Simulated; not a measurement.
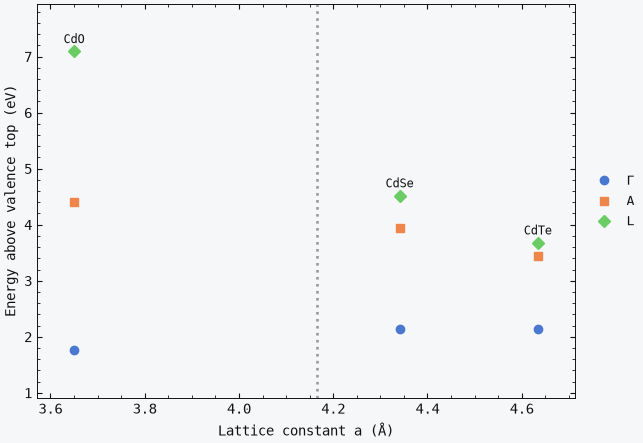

Lowest conduction level at each named k point, counted from the valence-band top at Γ, for four wurtzite crystals against the lattice constant, each in a cell relaxed with r2SCAN. All by the program with PBE0, without spin-orbit coupling, no moments; potentials: built-in PAW set.

```
compound  a (Å)  k mesh  Γ (eV)  A (eV)  L (eV)
     CdO  3.650   6×6×4    1.76    4.41    7.09
    CdSe  4.341   6×6×4    2.14    3.94    4.52
    CdTe  4.634   6×6×2    2.14    3.45    3.68
```

Question: CdS (a = 4.165 Å, dotted line) is left out. Estimate its value at Γ.

Answer: A straight line through the other values at Γ gives 2.00 eV. The run gives 2.83 eV at Γ, 4.57 eV at A and 5.21 eV at L, so the line misses by 0.84 eV: a straight line in the lattice constant doesn't capture this level.

Question: With the valence top at Γ, which of these have their lowest conduction level there too?

Answer: CdO, CdS, CdSe and CdTe (direct among these points).

The PAW data sets were made with another functional. Spin-orbit coupling is left out, which matters for Te and Se. CdO and CdTe: the k mesh is thin for exact exchange. The usual form of CdO is rocksalt. The usual form of CdTe is zincblende.

Time and hardware: 4 timed runs behind this (PBE0 single point; inputs of 4 atoms) took 2.7 to 7.6 min of wall time each, on 2 threads of Arm Neoverse N1 (where recorded). Launch command: `dft run input.yaml --threads 2 --pin off --max-ram 2211MiB --backend cpu --events-out ev --progress --plain --runs-dir out`. Some hosts were shared, and the program was a development build.
